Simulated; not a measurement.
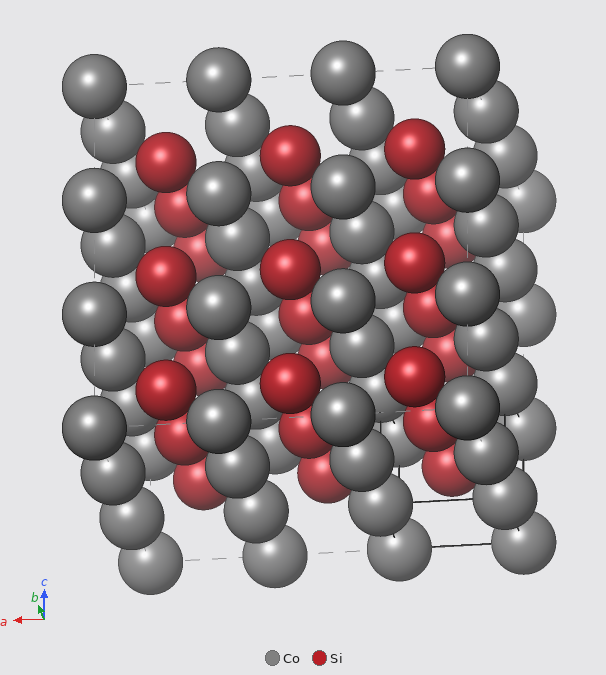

Spheres-only drawing of the structure, looking from a general direction. Solid lines give the unit cell, repeated here 3×3×3 times. Cell: a = 2.810 Å, b = 2.810 Å, c = 2.726 Å, α = 90.00°, β = 90.00°, γ = 90.00°.

It has the composition CoSi. Strictly the space group is P4/mmm (No. 123, within 0.01 Å). It is a distorted form of a primitive cubic structure, space group Pm-3m (No. 221) within 0.25 Å: caesium chloride (CsCl, B2) type. It has 2 atoms to the cell (1 Co, 1 Si). The Co atoms are each bonded to eight Si in a cubic arrangement at about 2.4 Å. Si is coordinated by eight Co in a cubic arrangement at about 2.4 Å. Some metal-metal contacts may not be counted.

Starting structure: a structure listed in the Materials Project. The cell was then strained or its atoms displaced on purpose. It was the input of a calculation with the program.

The run behind this (2 atoms in its input) took 3.4 min of wall time on 2 threads of Intel Xeon Platinum 8375C (Ice Lake), with a peak memory of 1.1 GiB. The host was shared with other jobs. The program was a development build.
